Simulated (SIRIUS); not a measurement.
## Energy of MgS along an even scaling of the cell

System: MgS (2 atoms in the cell).
Method: Kohn-Sham DFT of a periodic cell, PBEsol, dojo-sr-pbesol-0.4.1-standard, no spin polarisation (SIRIUS 7.12.0).

The 7 runs differ only in the geometry, by an even scaling of the cell at fixed fractional positions. The structure derives from a Materials Project entry.

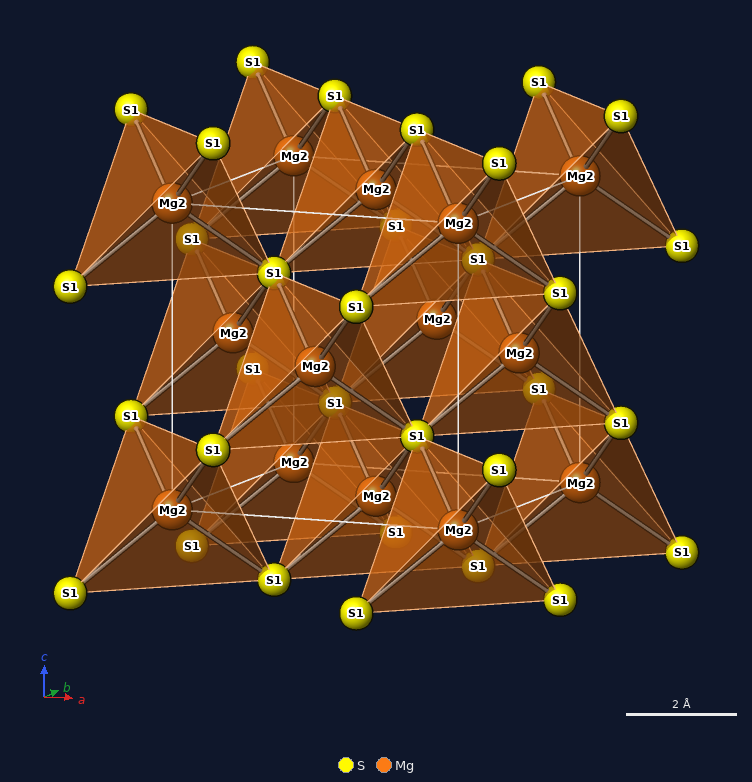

Figure 1. The structure of run 4 (polyhedral view of the cell 4 times as large as that of the calculation, set on its symmetry axes, seen slightly off an axis; polyhedra are completed across the faces of the cell; atoms are numbered from 1 in the order of the input). An atom can appear more than once, as a periodic image.

**Input of run 4**
```
{
  "control": {
    "processing_unit": "cpu",
    "verbosity": 2,
    "num_bands_to_print": 15,
    "print_forces": true,
    "print_stress": true
  },
  "parameters": {
    "electronic_structure_method": "pseudopotential",
    "xc_functionals": ["XC_GGA_X_PBE_SOL", "XC_GGA_C_PBE_SOL"],
    "gk_cutoff": 9.2,
    "pw_cutoff": 18.4,
    "ngridk": [8, 8, 8],
    "shiftk": [0, 0, 0],
    "smearing": "fermi_dirac",
    "smearing_width": 0.0018374661,
    "num_bands": 15,
    "num_mag_dims": 0,
    "num_dft_iter": 100,
    "energy_tol": 1e-08,
    "density_tol": 1e-06
  },
  "iterative_solver": {
    "type": "davidson",
    "min_tolerance": 1e-10
  },
  "mixer": {
    "type": "anderson",
    "beta": 0.7,
    "max_history": 8
  },
  "settings": {
    "tol_ne": 1e-10,
    "pseudo_grid_cutoff": 6.5
  },
  "unit_cell": {
    "lattice_vectors": [
      [0.0, 5.353820966639, 5.353820966639],
      [5.353820966639, 0.0, 5.353820966639],
      [5.353820966639, 5.353820966639, 0.0]
    ],
    "atom_coordinate_units": "lattice",
    "atom_types": ["S", "Mg"],
    "atom_files": {
      "Mg": "Mg.json",
      "S": "S.json"
    },
    "atoms": {
      "S": [
        [0.25, 0.25, 0.25]
      ],
      "Mg": [
        [0.0, 0.0, 0.0]
      ]
    }
  }
}
```

Command:
```bash
upf_to_json Mg.upf
upf_to_json S.upf
OMP_NUM_THREADS=1 sirius.scf --input=sirius.json --output=out.json --task=0
```

Lattice vectors (Å) and fractional positions of run 4:
```
   0.000000    2.833120    2.833120
   2.833120    0.000000    2.833120
   2.833120    2.833120    0.000000
S   0.250000  0.250000  0.250000
Mg  0.000000  0.000000  0.000000
```

Run 6 differs from it as follows:
```diff
-      [0.0, 5.353820966639, 5.353820966639],
-      [5.353820966639, 0.0, 5.353820966639],
-      [5.353820966639, 5.353820966639, 0.0]
+      [0.0, 5.424274058782, 5.424274058782],
+      [5.424274058782, 0.0, 5.424274058782],
+      [5.424274058782, 5.424274058782, 0.0]
```

**Results, with one run withheld**

```csv
run,volume per atom (Å³),"free energy per atom, from the lowest run given (meV)",pressure (GPa),gap on the mesh (eV)
1,21.376,12.41,3.51,3.58
2,21.831,4.49,2.06,3.48
3,22.285,0.49,0.76,3.37
4,22.740,0.00,−0.42,3.28
5,23.195,2.70,−1.48,3.18
6,23.650,?,?,?
7,24.105,16.44,−3.31,3.00
```

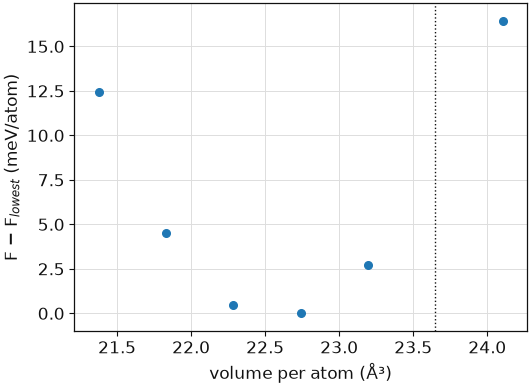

Figure 2. Free energy per atom of the runs given; the dotted line marks run 6.

Fit the runs given and predict run 6.

A cubic polynomial in V^(−2/3) (the Birch–Murnaghan form), fitted to the 6 runs given, misses them by under 0.01 meV per atom. With x = V^(−2/3) − 0.12525 Å⁻², it reads F = −0.20478 + 75.264 x + 5.8339e+05 x² + 2.1447e+05 x³ (meV per atom). At run 6 it gives 8.27 meV per atom, and the run itself gives 8.27. The slope of the fit gives a pressure −dF/dV of −2.43 GPa there, and the run prints −2.45 GPa. The fit has its minimum at 22.577 Å³ per atom, where V d²F/dV² gives 57.7 GPa: the bulk modulus at this level, since symmetry fixes the shape and the positions. The gap on the mesh goes, without turning, from 3.58 eV in run 1 to 3.00 eV in run 7; run 6 has 3.09 eV. These are gaps of this functional on this mesh, which can miss the band edges; they aren't the measured gap.

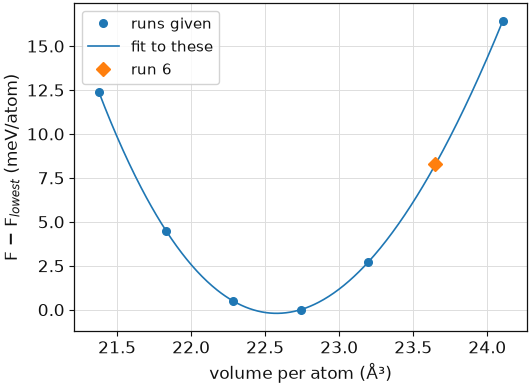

Figure 3. The fit and the withheld run.

**Some lines of the output (run 6)**
```
[...]
[find] band gap (eV)                  :       3.09074996
[find] Efermi                         :       0.14770426
[find] Total energy                   :     -70.42506350 (Ha),    -140.85012699 (Ry)
[find] Free energy (E-TS)             :     -70.42506350 (Ha),    -140.85012699 (Ry)
[find] band gap (eV)                  :       3.09073999
[find] Efermi                         :       0.14766229
[find] band gap (eV)                  :       3.09068304
[find] Efermi                         :       0.14766265
[find] Total energy                   :     -70.42506350 (Ha),    -140.85012700 (Ry)
[find] Free energy (E-TS)             :     -70.42506350 (Ha),    -140.85012700 (Ry)
[find] band gap (eV)                  :       3.09065983
[find] Efermi                         :       0.14766279
[find] band gap (eV)                  :       3.09064764
[find] Efermi                         :       0.14766276
```

Cost: 7 timed runs behind this (PBEsol single point; inputs of 2 atoms) took 34 to 42 s of wall time each (median 40 s), on one thread of Intel Xeon Platinum 8488C (Sapphire Rapids). The hosts were shared with other jobs, which can slow a run.
